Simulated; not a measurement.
Geometry relaxation of NiSi₂ (part 2 of 2)

NiSi₂ (12 atoms in the cell); DFT PBE, scalar-relativistic, plane waves, PAW, spin-polarised; cutoff 420 eV, 6×6×6 k-mesh, Gaussian smearing of 0.1 eV, collinear spins. The structure derives from a Materials Project entry. It belongs to a series of runs on one base structure; here: 0 of 4 Ni sites taken by Mg, cell and atoms relaxed.

Geometry of the input (Å; fractional positions):
```
5.4468  0.0000  0.0000
0.0000  -5.4468  0.0000
0.0000  0.0000  -5.4468
Si 0.2500  0.2500  0.2500
Si 0.7500  0.7500  0.2500
Si 0.7500  0.2500  0.7500
Si 0.2500  0.7500  0.7500
Si 0.7500  0.7500  0.7500
Si 0.2500  0.2500  0.7500
Si 0.2500  0.7500  0.2500
Si 0.7500  0.2500  0.2500
Ni 0.0000  0.0000  0.0000
Ni 0.5000  0.5000  0.0000
Ni 0.5000  0.0000  0.5000
Ni 0.0000  0.5000  0.5000
```

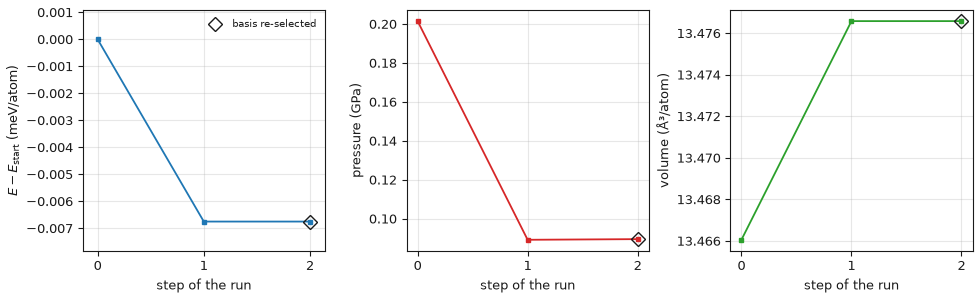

*Progress of the relaxation, step by step (the first geometry is step 0 here and step 1 in the log).*

After 1 geometry step the energy has fallen by next to nothing (0.0 meV per atom). All forces vanish by symmetry, so only the cell relaxes. The pressure goes from 0.20 to 0.09 GPa. No atom moves by more than 0.005 Å relative to the cell. The volume changes by +0.1 %, with a = b = c 5.447 → 5.448 Å (0.0 %). The space group stays Fm-3m (No. 225). A last SCF at the same geometry on a re-selected plane-wave basis shifts the energy by next to nothing (0.0 meV per atom).

```
basis re-selected at this cell: Δ(F+E_penalty+E_count) = -1.193e-9 eV, ΔP = +0.000 GPa vs the last step (what re-selecting the basis moved, of the pressure what is left beyond the Pulay correction that the steps carried, after the strain that the cell walked since its last selection, with what the two solves' SCF thresholds leave and, on support functions, any second-order correction that the steps lacked; it is no measure of the basis error at this ecutwfc). This SCF's stress stands 8.95e-2 GPa from its target on what of the cell is left free (relax.cell.stress_tol is 1.50e-1 GPa) and its largest allowed force component is 2.30e-17 eV/Å (relax.f_tol is 1.50e-2 eV/Å): within both
SCF converged after 5 iterations
Magnetization: -0.0000 μB (52.0000 up, 52.0000 down)
Absolute magnetization: 0.0000 μB (∫|ρ↑−ρ↓|, with the PAW one-centre terms)
Spin contamination: 0.0000 ħ² per cell (⟨S²⟩ above its minimum at these occupations)
Per-site moments (μB) at R_I (Å): [(-2.252179832271719e-9, 0.9731465338326567), (-2.25217983227172e-9, 0.9731465338326567), (-2.25217983227172e-9, 0.9731465338326567), (-2.25217983227172e-9, 0.9731465338326567), (-2.252179832271722e-9, 0.9731465338326567), (-2.252179832271721e-9, 0.9731465338326567), (-2.2521798322717215e-9, 0.9731465338326567), (-2.252179832271721e-9, 0.9731465338326567), (-2.402529583984927e-8, 0.9731465338326567), (-2.402529583984927e-8, 0.9731465338326567), (-2.402529583984927e-8, 0.9731465338326567), (-2.402529583984927e-8, 0.9731465338326567)]
Free energy (F): -28449.612550 eV
Harris-Foulkes:  -28449.612550 eV  (|F-HF|=3.64e-11)
Internal energy: -28449.582818 eV  (E = F + TS)
E sigma→0 (E₀):  -28449.597684 eV
Entropy (-TS):   -0.029732 eV (-2.478 meV/atom)
Fermi energy:    12.877044 eV
--- Per-component energies (eV) ---
  E_band       = -1405.902290
  E_kinetic    = 1476.649154
  E_local      = -19748.626016  (includes V_loc(G=0)·N_el)
  E_nonlocal   = 2719.925264
  E_hartree    = 8537.215811
  E_xc         = -795.052204
  E_vxc        = -831.182791  (∫ρ·V_xc dr)
  E_paw        = -10606.635414  (= ΣΔE_a)
  E_vpaw       = -2097.103201  (= ΣTr[D̂ρ^β])
  E_aug_tail   = 0.002319  (compensation charges beyond the density's cutoff)
  E_ewald      = -10033.061732
  E_smearing   = -0.029732  (= −TS)
  E_closure    = -0.000000  (closes the sum)
  Σ components = -28449.612550   (vs F -28449.612550, Δ=0.00e0)
--- Forces (eV/Å), atoms counted from 1 ---
  atom   1  Si     0.00000000    -0.00000000    -0.00000000
  atom   2  Si     0.00000000     0.00000000     0.00000000
  atom   3  Si     0.00000000    -0.00000000     0.00000000
  atom   4  Si     0.00000000    -0.00000000    -0.00000000
  atom   5  Si    -0.00000000    -0.00000000    -0.00000000
  atom   6  Si    -0.00000000     0.00000000     0.00000000
  atom   7  Si    -0.00000000     0.00000000     0.00000000
  atom   8  Si    -0.00000000    -0.00000000    -0.00000000
  atom   9  Ni     0.00000000     0.00000000     0.00000000
  atom  10  Ni    -0.00000000     0.00000000     0.00000000
  atom  11  Ni     0.00000000     0.00000000    -0.00000000
  atom  12  Ni     0.00000000     0.00000000     0.00000000
  max |Σ_I F_I| component: 1.73e-17 eV/Å
--- Stress (GPa, compression-positive) ---
        0.089530      -0.000000      -0.000000
        0.000000       0.089530      -0.000000
        0.000000      -0.000000       0.089530
  P = ⅓ Tr σ = 0.0895 GPa (0.895 kbar)
--- Band table (eV; the first three rows and the last of 40) ---
  k-point 0 ↑: bands = ["-91.6278", "-91.6278", "-91.6278", "-91.6278", "-52.0247", "-52.0247", "-52.0247", "-52.0241", "-52.0241", "-52.0241", "-52.0241", "-52.0241", "-52.0241", "-52.0238", "-52.0238", "-52.0238", "-0.7765", "3.1307", "3.1307", "3.1307", "4.9952", "4.9952", "4.9952", "5.6666", "5.6666", "5.6666", "7.8252", "7.8252", "7.8252", "8.4432", "8.4432", "8.4432", "8.4432", "8.4432", "8.4432", "9.4190", "9.4190", "9.4190", "9.4190", "9.4190", "9.4190", "9.5118", "9.5118", "9.5646", "9.5646", "9.5646", "9.9043", "9.9043", "9.9043", "12.3888", "12.4672", "12.4672", "12.4672", "14.3410", "14.3410", "14.3410", "14.5739", "14.5739", "14.5739", "15.1691", "15.1691", "15.1691", "17.5402", "17.5402", "17.5402", "19.7889", "19.7889", "20.5958"]
  k-point 1 ↑: bands = ["-91.6278", "-91.6278", "-91.6278", "-91.6278", "-52.0246", "-52.0246", "-52.0246", "-52.0242", "-52.0242", "-52.0241", "-52.0241", "-52.0241", "-52.0241", "-52.0239", "-52.0239", "-52.0239", "-0.6415", "2.3874", "3.2380", "3.2380", "5.1203", "5.1203", "5.3476", "5.3476", "5.7699", "5.9033", "7.6066", "7.8364", "7.8364", "7.8568", "7.8568", "8.3130", "8.3130", "8.6784", "8.6784", "9.4123", "9.4123", "9.4195", "9.4195", "9.4286", "9.5373", "9.6918", "9.6918", "9.6940", "9.7898", "9.7898", "9.8771", "10.0790", "10.0790", "12.3995", "12.4635", "12.7524", "12.7524", "13.4151", "13.4151", "14.3902", "14.5659", "14.7679", "14.7679", "14.9993", "16.4448", "16.4934", "16.4934", "17.7283", "17.7283", "18.8315", "18.8315", "19.8279"]
  k-point 2 ↑: bands = ["-91.6278", "-91.6278", "-91.6278", "-91.6278", "-52.0245", "-52.0245", "-52.0245", "-52.0243", "-52.0243", "-52.0241", "-52.0241", "-52.0241", "-52.0241", "-52.0240", "-52.0239", "-52.0239", "-0.2390", "1.3211", "3.5542", "3.5542", "4.7002", "4.7002", "5.4863", "5.4863", "6.0706", "6.9589", "6.9589", "7.0983", "7.3652", "7.8768", "7.8768", "8.1115", "8.1115", "9.0527", "9.0527", "9.1492", "9.3801", "9.3801", "9.4204", "9.4204", "9.6074", "9.8036", "9.8300", "9.8300", "10.1555", "10.3174", "10.3174", "10.4326", "10.4326", "12.1959", "12.1959", "12.4192", "12.4532", "12.9312", "13.6308", "13.6308", "14.5557", "15.4530", "15.9844", "15.9844", "16.1342", "16.8451", "16.8451", "17.8162", "17.8162", "18.6770", "18.6770", "19.4952"]
  k-point 19 ↓: bands = ["-91.6278", "-91.6278", "-91.6278", "-91.6278", "-52.0247", "-52.0247", "-52.0247", "-52.0247", "-52.0240", "-52.0240", "-52.0240", "-52.0240", "-52.0240", "-52.0240", "-52.0240", "-52.0240", "2.4033", "2.4033", "2.4033", "2.4033", "2.9936", "2.9936", "2.9936", "2.9936", "8.2498", "8.2498", "8.2498", "8.2498", "8.2498", "8.2498", "8.2498", "8.2498", "9.2852", "9.2852", "9.2852", "9.2852", "9.6925", "9.6925", "9.6925", "9.6925", "9.6925", "9.6925", "9.6925", "9.6925", "11.4700", "11.4700", "11.4700", "11.4700", "11.4700", "11.4700", "11.4700", "11.4700", "14.6178", "14.6178", "14.6178", "14.6178", "14.6936", "14.6936", "14.6936", "14.6936", "14.6936", "14.6936", "14.6936", "14.6936", "15.3516", "15.3516", "15.3516", "15.3516"]
--- Relaxed structure (2 steps of the walk, 2 accepted, 1 SCFs on fresh bases) ---
  F+E_penalty+E_count = -28449.61255049 eV   max|allowed force component| = 2.303e-17 eV/Å   (the final SCF, on the basis selected at the relaxed cell)
  cell:  # Å, volume = 161.7190 Å³
    - [5.448207643822891, -3.05941996374014e-35, -4.1157975536791023e-35]
    - [1.8557137484981177e-35, -5.448207643822891, 6.0185310762101114e-36]
    - [4.1157975536791023e-35, 6.0185310762101114e-36, -5.448207643822891]
  atoms:
    - { symbol: Si, position: [0.25, 0.25, 0.25] }
    - { symbol: Si, position: [0.7500000000000001, 0.7500000000000001, 0.25] }
    - { symbol: Si, position: [0.7500000000000001, 0.25, 0.7500000000000001] }
    - { symbol: Si, position: [0.25, 0.7500000000000001, 0.7500000000000001] }
    - { symbol: Si, position: [0.7500000000000001, 0.7500000000000001, 0.7500000000000001] }
    - { symbol: Si, position: [0.25, 0.25, 0.7500000000000001] }
    - { symbol: Si, position: [0.25, 0.7500000000000001, 0.25] }
    - { symbol: Si, position: [0.7500000000000001, 0.25, 0.25] }
    - { symbol: Ni, position: [5.8509626193416076e-36, -5.256274615408525e-36, 1.3121503054523472e-36] }
    - { symbol: Ni, position: [0.5, 0.5, 2.3020180797409626e-37] }
    - { symbol: Ni, position: [0.5, 2.685687759697785e-37, 0.5] }
    - { symbol: Ni, position: [5.482639726583053e-36, 0.5, 0.5] }
--- Löwdin populations: 12 sites ---
  site symbol       q [e]    m [muB]
     0     Si      4.0798    -0.0000
     1     Si      4.0798    -0.0000
     2     Si      4.0798    -0.0000
     3     Si      4.0798    -0.0000
     4     Si      4.0798    -0.0000
     5     Si      4.0798    -0.0000
     6     Si      4.0798    -0.0000
     7     Si      4.0798    -0.0000
     8     Ni     17.4832    -0.0000
     9     Ni     17.4832    -0.0000
    10     Ni     17.4832    -0.0000
    11     Ni     17.4832    -0.0000
  spilling = 0.013744 (of n_electrons = 104.000000)
```

File populations.tsv:
```
# site	symbol	l	j	q_up	q_dn
# orbitals = lowdin
# n_electrons = 104.000000
# spilling = 0.013744
0	Si	0_3S	-	0.661192	0.661192
0	Si	1_3P	-	1.378685	1.378685
1	Si	0_3S	-	0.661192	0.661192
1	Si	1_3P	-	1.378685	1.378685
2	Si	0_3S	-	0.661192	0.661192
2	Si	1_3P	-	1.378685	1.378685
3	Si	0_3S	-	0.661192	0.661192
3	Si	1_3P	-	1.378685	1.378685
4	Si	0_3S	-	0.661192	0.661192
4	Si	1_3P	-	1.378685	1.378685
5	Si	0_3S	-	0.661192	0.661192
5	Si	1_3P	-	1.378685	1.378685
6	Si	0_3S	-	0.661192	0.661192
6	Si	1_3P	-	1.378685	1.378685
7	Si	0_3S	-	0.661192	0.661192
7	Si	1_3P	-	1.378685	1.378685
8	Ni	0_3S	-	0.992228	0.992228
8	Ni	0_4S	-	0.291599	0.291599
8	Ni	1_3P	-	2.997577	2.997577
8	Ni	2_3D	-	4.460172	4.460172
9	Ni	0_3S	-	0.992228	0.992228
9	Ni	0_4S	-	0.291599	0.291599
9	Ni	1_3P	-	2.997577	2.997577
9	Ni	2_3D	-	4.460172	4.460172
10	Ni	0_3S	-	0.992228	0.992228
10	Ni	0_4S	-	0.291599	0.291599
10	Ni	1_3P	-	2.997577	2.997577
10	Ni	2_3D	-	4.460172	4.460172
11	Ni	0_3S	-	0.992228	0.992228
11	Ni	0_4S	-	0.291599	0.291599
11	Ni	1_3P	-	2.997577	2.997577
11	Ni	2_3D	-	4.460172	4.460172
```

Trajectory as extended XYZ (Å, eV, eV/Å), 3 frames, from step=1 to step=3:
```
12
Lattice="5.4468 0.0000 0.0000 0.0000 -5.4468 0.0000 0.0000 0.0000 -5.4468" Properties=species:S:1:pos:R:3:forces:R:3 step=1 energy=-28449.61247 pressure_GPa=0.20
Si    1.3617   -1.3617   -1.3617    0.0000   0.0000   0.0000
Si    4.0851   -4.0851   -1.3617    0.0000   0.0000   0.0000
Si    4.0851   -1.3617   -4.0851    0.0000   0.0000   0.0000
Si    1.3617   -4.0851   -4.0851    0.0000   0.0000   0.0000
Si    4.0851   -4.0851   -4.0851    0.0000   0.0000   0.0000
Si    1.3617   -1.3617   -4.0851    0.0000   0.0000   0.0000
Si    1.3617   -4.0851   -1.3617    0.0000   0.0000   0.0000
Si    4.0851   -1.3617   -1.3617    0.0000   0.0000   0.0000
Ni    0.0000    0.0000    0.0000    0.0000   0.0000   0.0000
Ni    2.7234   -2.7234    0.0000    0.0000   0.0000   0.0000
Ni    2.7234    0.0000   -2.7234    0.0000   0.0000   0.0000
Ni    0.0000   -2.7234   -2.7234    0.0000   0.0000   0.0000
12
Lattice="5.4482 0.0000 0.0000 0.0000 -5.4482 0.0000 0.0000 0.0000 -5.4482" Properties=species:S:1:pos:R:3:forces:R:3 step=2 energy=-28449.61255 pressure_GPa=0.09
Si    1.3621   -1.3621   -1.3621    0.0000   0.0000   0.0000
Si    4.0862   -4.0862   -1.3621    0.0000   0.0000   0.0000
Si    4.0862   -1.3621   -4.0862    0.0000   0.0000   0.0000
Si    1.3621   -4.0862   -4.0862    0.0000   0.0000   0.0000
Si    4.0862   -4.0862   -4.0862    0.0000   0.0000   0.0000
Si    1.3621   -1.3621   -4.0862    0.0000   0.0000   0.0000
Si    1.3621   -4.0862   -1.3621    0.0000   0.0000   0.0000
Si    4.0862   -1.3621   -1.3621    0.0000   0.0000   0.0000
Ni    0.0000    0.0000    0.0000    0.0000   0.0000   0.0000
Ni    2.7241   -2.7241    0.0000    0.0000   0.0000   0.0000
Ni    2.7241    0.0000   -2.7241    0.0000   0.0000   0.0000
Ni    0.0000   -2.7241   -2.7241    0.0000   0.0000   0.0000
12
Lattice="5.4482 0.0000 0.0000 0.0000 -5.4482 0.0000 0.0000 0.0000 -5.4482" Properties=species:S:1:pos:R:3:forces:R:3 step=3 energy=-28449.61255 pressure_GPa=0.09
Si    1.3621   -1.3621   -1.3621    0.0000   0.0000   0.0000
Si    4.0862   -4.0862   -1.3621    0.0000   0.0000   0.0000
Si    4.0862   -1.3621   -4.0862    0.0000   0.0000   0.0000
Si    1.3621   -4.0862   -4.0862    0.0000   0.0000   0.0000
Si    4.0862   -4.0862   -4.0862    0.0000   0.0000   0.0000
Si    1.3621   -1.3621   -4.0862    0.0000   0.0000   0.0000
Si    1.3621   -4.0862   -1.3621    0.0000   0.0000   0.0000
Si    4.0862   -1.3621   -1.3621    0.0000   0.0000   0.0000
Ni    0.0000    0.0000    0.0000    0.0000   0.0000   0.0000
Ni    2.7241   -2.7241    0.0000    0.0000   0.0000   0.0000
Ni    2.7241    0.0000   -2.7241    0.0000   0.0000   0.0000
Ni    0.0000   -2.7241   -2.7241    0.0000   0.0000   0.0000
```

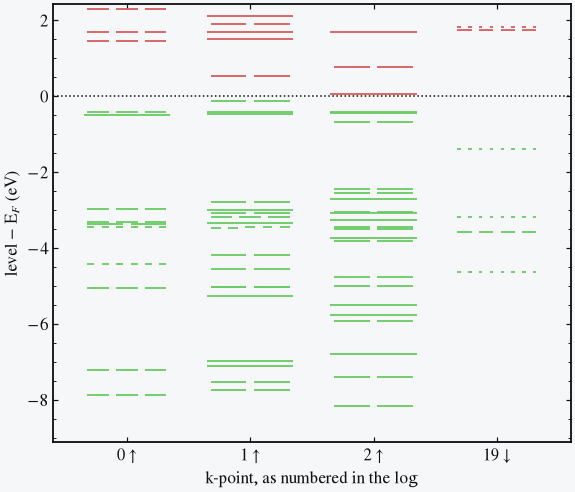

*Kohn–Sham levels near the Fermi level (dotted) at the few k-points that the log prints; levels within 0.02 eV of each other stand side by side.*

The system is metallic on the full mesh.

Cost: a run of the PBE cell relaxation behind this (12 atoms in its input) took 2.1 min (wall time) on 2 threads of Arm Neoverse N1, with a peak memory of 0.71 GiB. Launch command: `dft run input.yaml --threads 2 --pin off --max-ram 5120MiB --backend cpu --events-out ev --progress --plain --runs-dir out`. The host was shared with other jobs. The program was a development build.
